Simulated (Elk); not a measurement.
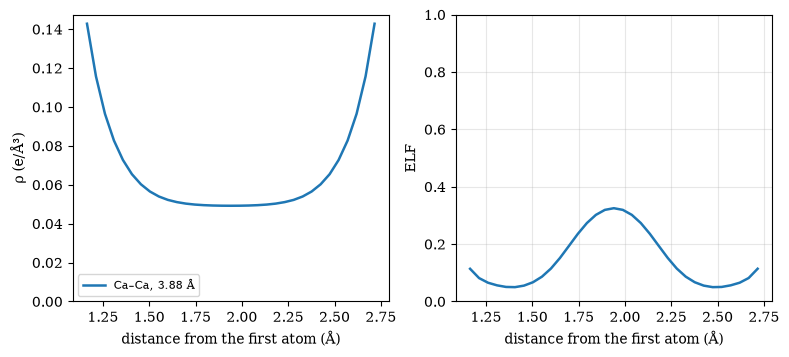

Figure 1: Ca. Electron density and electron localisation function along straight lines between neighbouring atoms. The curves leave out the atomic cores.

Space group Im-3m.

Theory: Elk 11.2.3 (patched build), DFT, PBE, all-electron APW+lo, Dirac cores, scalar-relativistic bands.

**What can be read from the curves?**

Ca–Ca (3.88 Å): ρ at the midpoint is about 0.05 e/Å³; the ELF is about 0.35 at the midpoint: no localised pair shows between them.

Cost: a run of the Elk calculation behind this took 25 s (wall time) on one thread of Arm Neoverse V2. Command: `OMP_NUM_THREADS=1 elk`. The host was shared with other jobs.
